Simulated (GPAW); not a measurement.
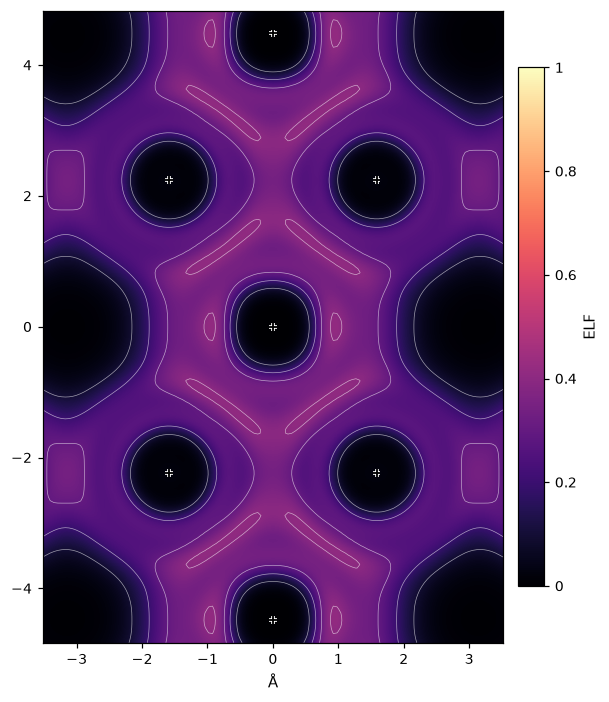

The electron localisation function on a plane through atoms (crosses mark nuclei in the plane).

Computed with GPAW, Kohn-Sham DFT of a periodic cell, PBE, GPAW PAW data sets (gpaw-data 1.2.1).

Candidates:
A. BN, a = 4.88 Å, b = 2.59 Å, c = 4.29 Å, α = 90.00°, β = 90.00°, γ = 90.00°. Space group Pnma; a structure from a database of computed crystals, not necessarily the ambient phase.
B. GaSb, a = 3.11 Å, b = 5.35 Å, c = 5.79 Å, α = 90.00°, β = 90.00°, γ = 90.00°. Space group Immm; a structure from a database of computed crystals, not necessarily the ambient phase.
C. Sn2Ir, a = 6.34 Å, b = 6.34 Å, c = 6.34 Å, α = 90.00°, β = 90.00°, γ = 90.00°. Space group Fm-3m; computed pressure about 5 GPa in this cell.

### Which system is this?

Candidate C: Sn2Ir on the (110) plane of the conventional cell, which holds Ir and Sn. Sn–Ir (2.74 Å): the ELF is about 0.40 at the midpoint.

Run times: 3 timed runs behind this (PBE single point; inputs of 2 to 8 atoms) needed 36 s to 8.9 min of wall time each, on one thread of Arm Neoverse V2 or Intel Xeon at 2.5 GHz (Skylake/Cascade Lake). The hosts were shared with other jobs, which can slow a run.
